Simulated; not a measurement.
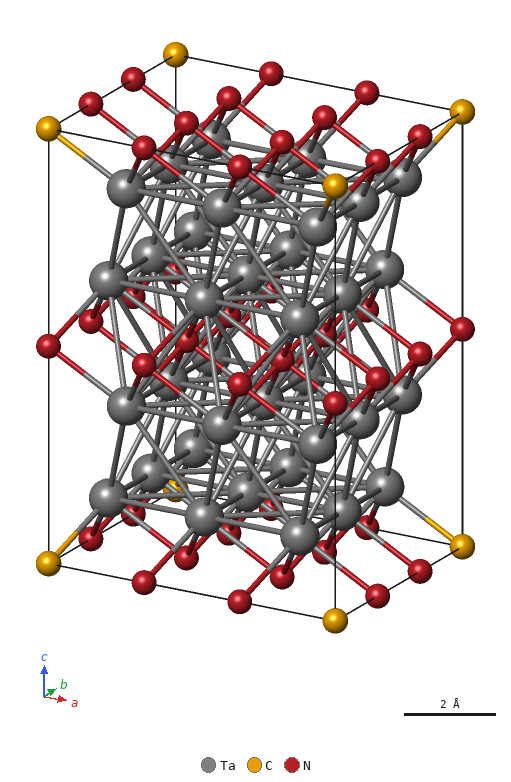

The structure as given in the input (ball-and-stick view of the cell of the calculation, seen slightly off an axis). An atom can appear more than once, as a periodic image. Near neighbours in the periodic cell (some may lie outside the picture): Ta has 3 N at 2.18 to 2.19 Å and 12 Ta at 2.98 to 3.12 Å; Ta has 1 C at 2.18 Å, 2 N at 2.18 Å and 12 Ta at 2.99 to 3.12 Å; C has 6 Ta at 2.18 Å; N has 6 Ta at 2.18 to 2.19 Å.

## Single-point calculation of Ta36CN17 (charge −1) (part 1 of 2)

The run: single-point calculation of Ta36CN17 (defect cell, 54 atoms in the cell, total charge −1). Method and program: DFT PBE, scalar-relativistic, plane waves, PAW, spin-polarised.

The structure derives from a Materials Project entry.

**The input**
```yaml
crystal:
  lattice:
    - [9.338585, 0.0, 0.0]
    - [-4.669292, 8.087451, 0.0]
    - [0.0, 0.0, 9.739682]
  atoms:
    - { symbol: Ta, position: [0.2221958619, 0.1108964999, 0.3728598037] }
    - { symbol: Ta, position: [0.2218111584, 0.1107043847, 0.8728327043], spin: 0.2 }
    - { symbol: Ta, position: [0.2222498546, 0.4443383031, 0.3728787843] }
    - { symbol: Ta, position: [0.2222887397, 0.4444086781, 0.8723928937] }
    - { symbol: Ta, position: [0.2222452124, 0.7774845882, 0.3728431456] }
    - { symbol: Ta, position: [0.2222935805, 0.7775350091, 0.8724238262] }
    - { symbol: Ta, position: [0.5554953649, 0.1107403263, 0.3725139501] }
    - { symbol: Ta, position: [0.5556050022, 0.1110514296, 0.8724317305] }
    - { symbol: Ta, position: [0.555452362, 0.4443033813, 0.3725049297] }
    - { symbol: Ta, position: [0.5556139928, 0.4442190743, 0.8724083669] }
    - { symbol: Ta, position: [0.5554016704, 0.7774843884, 0.3728855025] }
    - { symbol: Ta, position: [0.555422684, 0.7775345253, 0.8723697675] }
    - { symbol: Ta, position: [0.8888906928, 0.1108587522, 0.3728618755] }
    - { symbol: Ta, position: [0.8890757513, 0.1107565654, 0.8728313401], spin: 0.2 }
    - { symbol: Ta, position: [0.8890297114, 0.4443285463, 0.3724991259] }
    - { symbol: Ta, position: [0.8888171068, 0.4442359337, 0.8724286156] }
    - { symbol: Ta, position: [0.8889129946, 0.7775957363, 0.37282668] }
    - { symbol: Ta, position: [0.8890373293, 0.7779650962, 0.8728599636], spin: 0.2 }
    - { symbol: Ta, position: [0.1109049979, 0.2216327701, 0.1277249466], spin: 0.2 }
    - { symbol: Ta, position: [0.111111792, 0.2219577207, 0.6277477723] }
    - { symbol: Ta, position: [0.1112388295, 0.5553906553, 0.1281016156] }
    - { symbol: Ta, position: [0.1109452837, 0.5552650479, 0.6281227312] }
    - { symbol: Ta, position: [0.1108940423, 0.8888584698, 0.1277477671], spin: 0.2 }
    - { symbol: Ta, position: [0.1111226525, 0.8887152743, 0.6277191107] }
    - { symbol: Ta, position: [0.4445440364, 0.2220638501, 0.1281672321] }
    - { symbol: Ta, position: [0.4446154467, 0.2220857986, 0.627721326] }
    - { symbol: Ta, position: [0.4444286772, 0.5554223671, 0.1281285385] }
    - { symbol: Ta, position: [0.444504505, 0.5552489042, 0.628083428] }
    - { symbol: Ta, position: [0.4443789031, 0.888587376, 0.128148522] }
    - { symbol: Ta, position: [0.4445317356, 0.8888252906, 0.6280749896] }
    - { symbol: Ta, position: [0.7777173766, 0.2221303594, 0.128226187] }
    - { symbol: Ta, position: [0.7777412471, 0.2220479328, 0.627662473] }
    - { symbol: Ta, position: [0.7776897243, 0.5551925614, 0.1281751546] }
    - { symbol: Ta, position: [0.7777330954, 0.5552395212, 0.6276921953] }
    - { symbol: Ta, position: [0.7781637111, 0.8888946695, 0.127764443], spin: 0.2 }
    - { symbol: Ta, position: [0.7778206948, 0.8886816898, 0.6277002331] }
    - { symbol: C, position: [-3.03875e-05, -0.0001997436, 0.0002770596], spin: 0.2 }
    - { symbol: "N", position: [1.39248e-05, -0.0002024396, 0.5002772931] }
    - { symbol: "N", position: [-4.24199e-05, 0.3328751643, 0.0002944713] }
    - { symbol: "N", position: [3.43038e-05, 0.3333211597, 0.5003034948] }
    - { symbol: "N", position: [-2.06821e-05, 0.6666925668, 0.0003130116] }
    - { symbol: "N", position: [2.65687e-05, 0.6663267964, 0.5002905787] }
    - { symbol: "N", position: [0.3331289931, -0.0001676978, 0.0002790045] }
    - { symbol: "N", position: [0.3334855937, -0.0002271465, 0.5002881956] }
    - { symbol: "N", position: [0.33311684, 0.3329386578, 0.0002480768] }
    - { symbol: "N", position: [0.3335063515, 0.3332898738, 0.5003201022] }
    - { symbol: "N", position: [0.333370838, 0.6664947792, 0.000289485] }
    - { symbol: "N", position: [0.3332935852, 0.6664382955, 0.5005225834] }
    - { symbol: "N", position: [0.6668823343, -0.000173186, 0.0003142341] }
    - { symbol: "N", position: [0.6664937022, -0.0002162279, 0.5002877464] }
    - { symbol: "N", position: [0.6666664929, 0.3331555646, 0.000256466] }
    - { symbol: "N", position: [0.6666942166, 0.333151823, 0.5000686384] }
    - { symbol: "N", position: [0.6668516555, 0.6666874404, 0.0002882613] }
    - { symbol: "N", position: [0.6665008926, 0.6662976648, 0.5002723402] }
magnetization:
  spin_polarized: true
total_charge: -1
basis:
  ecutwfc: 420
  fft_grid_basis: typed
kpoints:
  mp_grid: { grid: [3, 3, 1] }
hamiltonian:
  xc: pbe
  pseudopotentials: { kind: paw }
scf:
  occupations: { method: gaussian, width: 0.05 }
output:
  forces: true
  stress: false
  eigenvalues: true
  bader: true
  write_density: true
  volumetric_format: npy
  populations: true
```

Machine: 8 threads of Arm Neoverse V2, 24 GiB of memory available, shared host.

Launch command:
```bash
dft run input.yaml --threads 8 --pin off --max-ram 16384MiB --backend cpu --events-out ev --progress --plain --runs-dir out
```

**Output**
```
Engine: dft, aarch64-unknown-linux-gnu
Pseudopotentials: kind: paw
Pseudopotential: Ta, paw, valence charge 13, recommended cutoff 420 eV (normal), Ta.paw
Pseudopotential: C, paw, valence charge 4, recommended cutoff 420 eV (normal), C.paw
Pseudopotential: N, paw, valence charge 5, recommended cutoff 420 eV (normal), N.paw
Functional definition: PBE
  parameter kappa = 0.804
  parameter beta = 0.06672455060314922
  exchange = pbe_x(kappa = kappa, mu = beta*pi^2/3)
  correlation = pbe_c(beta = beta)
Crystal: 54 atoms, lattice volume = 735.593 Å³
Basis set: ecut = 420 eV, 14385 PW (Γ), exchange–correlation on 128×128×144 points (8 copies of the dense FFT grid, shifted against one another)
Bands: 336, of which v1, the nominal top of the filled ones, is band 279 counted from 1 (278 counted from 0)
Symmetry: 1 space group operations
Space group: P1 (ITA 1), of the structure as read, at distance tolerance 9.0e-5 Å
Magnetic group: BNS 1.1 (UNI 1), of the structure as read, at distance tolerance 9.0e-5 Å
k-points: 5 of 9 (time reversal used)
Non-local potential: Ta, projectors of the file, l = 0: 3, l = 1: 2, l = 2: 2, l = 3: 1
Non-local potential: C, projectors of the file, l = 0: 2, l = 1: 2, l = 2: 1
Non-local potential: N, projectors of the file, l = 0: 2, l = 1: 2, l = 2: 1
PAW form: soft (Blöchl's): semilocal exchange-correlation on the pseudo side does not see the compensation charge
PAW one-centre angular grid: Ta, 590 points (default); XC on 64 Gauss nodes
PAW one-centre angular grid: C, 110 points (default); XC on 64 Gauss nodes
PAW one-centre angular grid: N, 110 points (default); XC on 64 Gauss nodes
Initial density: superposition of atomic densities (chi_scale 0.1, normalization cell, long waves kept (reshape's long-wave potential 0.15 eV rms))
Starting moments: Σ|m| = 1.4 μB on 7 of 54 sites
Initial wavefunctions: pseudopotential atomic-orbital guess
Functional: x = pbe(κ = 0.804, μ = 0.2195149727645171), c = pbe(β = 0.06672455060314922)
SCF iter   1: F=—  HF=-364373.378101 eV  |F-HF|=—  |Δ(HF+E_count)|=         —  Δρ=2.96e-2 (↑2.92e-2 ↓2.96e-2)  dr2=7.48e1  dr2_m=4.22e-2  M=0.252 μB ∫|m|=0.320 μB  β_m=0.30  ethr=3.10e-3  ⟨swp⟩=5.0  Hψ=12598  notcnv=0  defer=28
Mixer restart at iter 1: flushing history
preconditioner: auto → Kerker (q_TF=auto, 2.605 Å⁻¹)  [metal: Δε(μ)=0.026 eV  Ē_g=7.607 eV  σ=0.050 eV  W_gap=0.28  n_scr=212 (ndim 8)  ℏωp=22.5 eV  f_vac=0.000  D(μ)=49.22/eV (n_scr^D=538)]
spin=Collinear: Kerker preconditioning applied to the charge; magnetization (m = ρ↑ − ρ↓) channel mixes plain (no charge-response kernel on spin).
SCF iter   2: F=—  HF=-364370.906473 eV  |F-HF|=—  |Δ(HF+E_count)|=    2.47e0  Δρ=2.23e-2 (↑2.19e-2 ↓2.23e-2)  dr2=4.70e1  dr2_m=2.17e-2  M=0.217 μB ∫|m|=0.276 μB  β_m=0.65  ethr=3.10e-3  ⟨swp⟩=2.0  Hψ=3974  notcnv=0  defer=474
SCF iter   3: F=—  HF=-364364.178366 eV  |F-HF|=—  |Δ(HF+E_count)|=    6.73e0  Δρ=5.35e-3 (↑5.35e-3 ↓5.35e-3)  dr2=2.94e0  dr2_m=9.08e-5  M=0.044 μB ∫|m|=0.068 μB  β_m=0.65  ethr=3.10e-3  ⟨swp⟩=3.0  Hψ=5404  notcnv=0  defer=488
SCF iter   4: F=—  HF=-364363.622599 eV  |F-HF|=—  |Δ(HF+E_count)|=   5.56e-1  Δρ=2.99e-3 (↑2.91e-3 ↓2.99e-3)  dr2=2.50e-1  dr2_m=1.41e-4  M=0.015 μB ∫|m|=0.032 μB  β_m=0.82  ethr=5.27e-4  ⟨swp⟩=4.2  Hψ=5025  notcnv=0  defer=488
SCF iter   5: F=—  HF=-364364.008937 eV  |F-HF|=—  |Δ(HF+E_count)|=   3.86e-1  Δρ=9.52e-4 (↑9.19e-4 ↓9.52e-4)  dr2=7.36e-2  dr2_m=8.92e-6  M=0.011 μB ∫|m|=0.017 μB  β_m=0.91  ethr=4.49e-5  ⟨swp⟩=2.0  Hψ=4746  notcnv=0  defer=488
SCF iter   6: F=—  HF=-364363.995048 eV  |F-HF|=—  |Δ(HF+E_count)|=   1.39e-2  Δρ=4.74e-4 (↑4.74e-4 ↓4.70e-4)  dr2=1.41e-2  dr2_m=1.01e-6  M=0.006 μB ∫|m|=0.009 μB  β_m=0.87  ethr=1.32e-5  ⟨swp⟩=2.0  Hψ=4535  notcnv=0  defer=488
SCF iter   7: F=—  HF=-364364.001241 eV  |F-HF|=—  |Δ(HF+E_count)|=   6.19e-3  Δρ=1.69e-4 (↑1.69e-4 ↓1.65e-4)  dr2=1.92e-3  dr2_m=3.53e-7  M=0.003 μB ∫|m|=0.004 μB  β_m=0.94  ethr=2.52e-6  ⟨swp⟩=2.0  Hψ=4534  notcnv=0  defer=488
SCF iter   8: F=—  HF=-364364.001672 eV  |F-HF|=—  |Δ(HF+E_count)|=   4.31e-4  Δρ=6.42e-5 (↑6.32e-5 ↓6.42e-5)  dr2=3.08e-4  dr2_m=4.31e-8  M=0.001 μB ∫|m|=0.002 μB  β_m=0.90  ethr=3.45e-7  ⟨swp⟩=2.2  Hψ=5090  notcnv=0  defer=476
SCF iter   9: F=—  HF=-364364.001628 eV  |F-HF|=—  |Δ(HF+E_count)|=   4.42e-5  Δρ=2.42e-5 (↑2.40e-5 ↓2.42e-5)  dr2=2.61e-5  dr2_m=4.82e-9  M=0.001 μB ∫|m|=0.001 μB  β_m=0.95  ethr=5.52e-8  ⟨swp⟩=2.0  Hψ=4700  notcnv=0  defer=476
SCF iter  10: F=—  HF=-364364.001635 eV  |F-HF|=—  |Δ(HF+E_count)|=   7.14e-6  Δρ=1.05e-5 (↑1.03e-5 ↓1.05e-5)  dr2=5.01e-6  dr2_m=1.25e-9  M=0.000 μB ∫|m|=0.000 μB  β_m=0.85  ethr=4.67e-9  ⟨swp⟩=2.8  Hψ=4728  notcnv=0  defer=476
SCF iter  11: F=—  HF=-364364.001634 eV  |F-HF|=—  |Δ(HF+E_count)|=   9.15e-7  Δρ=2.64e-6 (↑2.64e-6 ↓2.52e-6)  dr2=3.52e-7  dr2_m=4.64e-10  M=0.000 μB ∫|m|=0.000 μB  β_m=0.93  ethr=8.98e-10  ⟨swp⟩=2.0  Hψ=4692  notcnv=0  defer=476
SCF iter  12: F=—  HF=-364364.001634 eV  |F-HF|=—  |Δ(HF+E_count)|=   4.94e-8  Δρ=9.80e-7 (↑9.47e-7 ↓9.80e-7)  dr2=4.94e-8  dr2_m=6.40e-11  M=0.000 μB ∫|m|=0.000 μB  β_m=0.88  ethr=6.32e-11  ⟨swp⟩=2.8  Hψ=4696  notcnv=0  defer=476
SCF iter  13: F=-364364.001634 eV  HF=-364364.001634 eV  |F-HF|=3.09e-9  |Δ(HF+E_count)|=   7.63e-9  Δρ=2.94e-7 (↑2.94e-7 ↓2.77e-7)  dr2=3.93e-9  dr2_m=1.48e-11  M=0.000 μB ∫|m|=0.000 μB  ethr=8.84e-12  ⟨swp⟩=12.0  Hψ=14499  notcnv=0
SCF 1 converged in 13 iterations: F = -364364.001634 eV  dr2 = 3.93e-9
  greatest PAW one-centre occupation: 0.999 electrons in one spin orbital (limit 2), on the Ta atom at site 17 (counted from 0), in its partial waves of l = 0
```

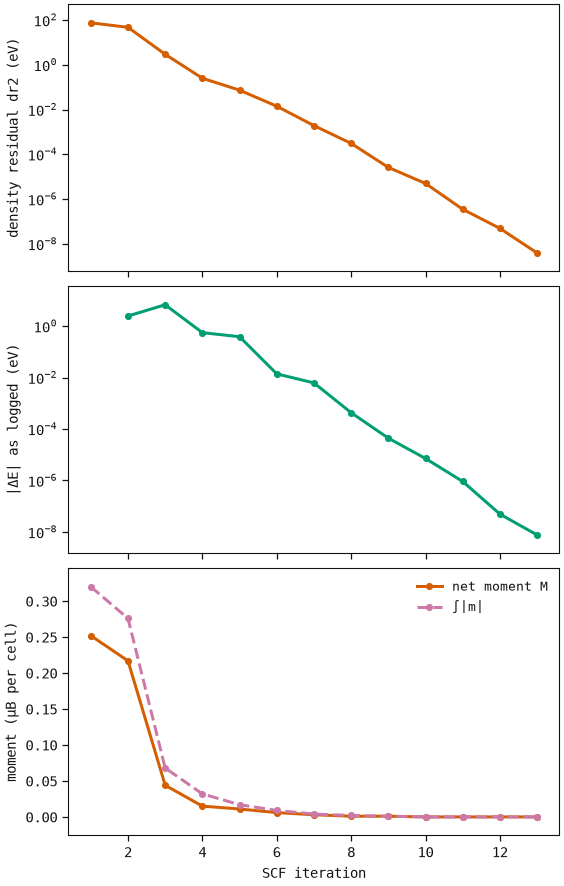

Convergence of the self-consistent field: density residual dr2, size of the energy change and magnetic moment against the SCF iteration. The residual falls at every step. The net moment goes from 0.3 to 0.0 μB per cell, and ∫|m| falls to zero.

```
WARN: the starting moments were not kept: the SCF closed with an absolute magnetisation of 5.5e-5 μB, where they sum to 1.4 μB in size (7 sites). That is at most 0.1 of that sum. Measured as dr2_m measures the in/out step, that magnetisation stands 1.9e-11 eV from none, at or under the dr2_threshold of 1.0e-7 eV: it is no larger than a step whose dr2_m would equal this threshold. The system may hold no moment; this SCF shows only that its start led to no more than that. To try another start: raise the starting moments (crystal.atoms[].spin, magnetization.per_species, magnetization.initial_magnetization, or on a non-collinear deck that types none of these the spinor_matrix: blocks that start its atoms; where the total moment is fixed, keep their sum and leave initial_magnetization as it is; typed ones take the place of any that the run laid by itself, positive ones on a crystal's lanthanoids without a Hubbard term where scf.initial_density.shell_occupations: [] is typed) or, if the notice of its spin-set hold's release reads "site moments contracting" or "site moments show no strong build", lengthen the hold (scf.mixing.spin_hold: { on: { confirm: 4 } }). Each may lead to a state that holds a moment. A second SCF, from the converged charge density, with the starting moments and any scf.initial_density.shell_occupations laid on it anew, would have followed, and was not run: the deck does not ask for one (magnetization.retry_lost_moments is false, the default). To let it run, set magnetization.retry_lost_moments: true and run the deck again, where that key's refused combinations let it; where memory then withholds it, that run's warning says so.
SCF converged after 13 iterations
Magnetization: 0.0000 μB (279.0000 up, 279.0000 down)
Absolute magnetization: 0.0001 μB (∫|ρ↑−ρ↓|, with the PAW one-centre terms)
Spin contamination: 0.0000 ħ² per cell (⟨S²⟩ above its minimum at these occupations)
Per-site moments (μB) at R_I (Å): [(7.94127445711695e-7, 0.9008091241111432), (3.759359531943607e-7, 0.8999363796141587), (8.12568928697415e-7, 0.9009179496209743), (4.734146413575999e-7, 0.9016415875425945), (7.717288481794501e-7, 0.9009782700169632), (4.950418171984147e-7, 0.9016568399323296), (6.757011828763322e-7, 0.9010007835725342), (6.017679618632509e-7, 0.9015265310430448), (6.726664703830589e-7, 0.9010712025241723), (5.975680373174927e-7, 0.9016125934189055), (8.181948714123048e-7, 0.9010246809258662), (4.629945022754428e-7, 0.9016006978051215), (7.98420640193051e-7, 0.9008111947926702), (3.7246395325863493e-7, 0.8999631318161421), (6.48855904413354e-7, 0.901160039193914), (6.453890531183307e-7, 0.901661166622947), (7.563058439094976e-7, 0.900939278992813), (3.8234690487793993e-7, 0.8998564889531343), (3.584154938967679e-7, 0.8999196100191794), (8.242884562992838e-7, 0.9008702935435722), (6.279560577501539e-7, 0.9015741894003432), (6.816509365166038e-7, 0.9010746426270815), (3.8387462510173533e-7, 0.9000642663442675), (8.032881151877353e-7, 0.9008895552609597), (4.592865153669355e-7, 0.9017737633264827), (8.334217791448624e-7, 0.9010634495846234), (5.934767914505779e-7, 0.9016309385779638), (7.014123412080091e-7, 0.9009881323672189), (6.135926619497306e-7, 0.9015734191704972), (6.707274633935507e-7, 0.9010509951941476), (4.88032822197628e-7, 0.9017816376840229), (7.910100803780023e-7, 0.9009372908887786), (4.949989157106702e-7, 0.9015575745535153), (8.142155370225949e-7, 0.9010212635417929), (3.858395538408788e-7, 0.89993696718496), (8.062831143292239e-7, 0.9008525705262407), (-2.7773371016157783e-7, 0.8998564889531343), (-4.177304588886674e-7, 0.9008091241111432), (-3.250181262928101e-7, 0.9007397012021192), (-3.812679194577372e-7, 0.9009179496209743), (-3.3205408616271075e-7, 0.9008047036948963), (-3.8344507213668584e-7, 0.9009782700169632), (-3.2341890075652107e-7, 0.9008971885791616), (-3.842102734564557e-7, 0.9011369650187947), (-3.173666180697198e-7, 0.9009481892476278), (-3.881431935219453e-7, 0.9009881323672189), (-3.487917458560809e-7, 0.9015734191704972), (-3.7674994199055403e-7, 0.9011012701595486), (-3.2498483961251315e-7, 0.9009707464069274), (-3.843981314810641e-7, 0.9009372908887786), (-3.531995575566125e-7, 0.9015265310430448), (-3.693030978477325e-7, 0.9010212635417929), (-3.2242150698286464e-7, 0.9008443396321258), (-3.853828204884873e-7, 0.9010246809258662)]
Free energy (F): -364364.001634 eV
Harris-Foulkes:  -364364.001634 eV  (|F-HF|=3.09e-9)
Internal energy: -364363.958005 eV  (E = F + TS)
E sigma→0 (E₀):  -364363.979820 eV
Entropy (-TS):   -0.043629 eV (-0.808 meV/atom)
Fermi energy:    19.523719 eV
--- Per-component energies (eV) ---
  E_band       = -3232.941243
  E_kinetic    = 15531.914759
  E_local      = -22364.943556  (includes V_loc(G=0)·N_el)
  E_nonlocal   = 1307.008154
  E_hartree    = 7721.614698
  E_xc         = -8964.388926
  E_vxc        = -8744.792425  (∫ρ·V_xc dr)
  E_paw        = -304543.946647  (= ΣΔE_a)
  E_vpaw       = -4405.366035  (= ΣTr[D̂ρ^β])
  E_aug_tail   = 0.007089  (compensation charges beyond the density's cutoff)
  E_ewald      = -53051.223576
  E_smearing   = -0.043629  (= −TS)
  E_closure    = 0.000000  (closes the sum)
  E_deformation_potential = -26.811395  (in the stress; not in F)
  Σ components = -364364.001634   (vs F -364364.001634, Δ=0.00e0)
--- Forces (eV/Å), atoms counted from 1 ---
  atom   1  Ta    -0.00177648    -0.00149839     0.01314742
  atom   2  Ta     0.00388976     0.00422846    -0.02182276
  atom   3  Ta     0.00126891     0.00803020     0.00267434
  atom   4  Ta     0.00159739    -0.00006594    -0.00916166
  atom   5  Ta     0.00925000    -0.00163920     0.00574309
  atom   6  Ta     0.00153352    -0.00112381    -0.01179172
  atom   7  Ta    -0.00240932    -0.00952501     0.01141777
  atom   8  Ta     0.00143789     0.00104130    -0.01532246
  atom   9  Ta    -0.00686613     0.00555160     0.01134940
  atom  10  Ta     0.00128393    -0.00355184    -0.01312385
  atom  11  Ta    -0.00557584    -0.00181467     0.00352303
  atom  12  Ta    -0.00205738    -0.00037292    -0.00856883
  atom  13  Ta     0.00284980     0.00083126     0.01379561
  atom  14  Ta    -0.00346662    -0.00064237    -0.02166620
  atom  15  Ta     0.01037039     0.00336053     0.01160904
  atom  16  Ta    -0.00335657    -0.00338496    -0.01293380
  atom  17  Ta    -0.00139684     0.00440781     0.01572245
  atom  18  Ta     0.00240394    -0.00417218    -0.02423795
  atom  19  Ta     0.00121720     0.00460986     0.02276704
  atom  20  Ta    -0.00089132    -0.00078799    -0.01591938
  atom  21  Ta    -0.00059774     0.00283183     0.01707502
  atom  22  Ta    -0.00812487    -0.00350621    -0.01451675
  atom  23  Ta     0.00307905     0.00040978     0.01928658
  atom  24  Ta    -0.00396123     0.00055974    -0.01151592
  atom  25  Ta     0.00167009     0.00322955     0.01071464
  atom  26  Ta     0.00405100     0.00351498    -0.00583226
  atom  27  Ta    -0.00496411    -0.00001407     0.01581780
  atom  28  Ta     0.00853678    -0.00387046    -0.01210651
  atom  29  Ta     0.00058185    -0.00099991     0.01347320
  atom  30  Ta    -0.00083635     0.00996099    -0.01095254
  atom  31  Ta    -0.00201809    -0.00185055     0.00737732
  atom  32  Ta    -0.00933664     0.00592754    -0.00021922
  atom  33  Ta    -0.00034263     0.00122093     0.01124257
  atom  34  Ta    -0.00030758    -0.00784662    -0.00272596
  atom  35  Ta    -0.00445765    -0.00228982     0.01920682
  atom  36  Ta     0.00078275     0.00214412    -0.01203243
  atom  37  C      0.00187828     0.00012643     0.00274261
  atom  38  N      0.00010548    -0.00112028     0.00030948
  atom  39  N      0.00367983    -0.00206071    -0.00142747
  atom  40  N      0.00032023    -0.00320937    -0.00143444
  atom  41  N     -0.00163239     0.00425534    -0.00231831
  atom  42  N     -0.00122555    -0.00080411    -0.00042596
  atom  43  N     -0.00625102    -0.00235376     0.00157634
  atom  44  N     -0.00120309     0.00098639    -0.00060572
  atom  45  N     -0.00215780    -0.00713661     0.00246183
  atom  46  N     -0.00195937    -0.00254866    -0.00176176
```

Time and hardware: the run behind this (54 atoms in its input) took 3.2 min on 8 threads of Arm Neoverse V2. The machine was shared, so the time is rough. The program was a development build.
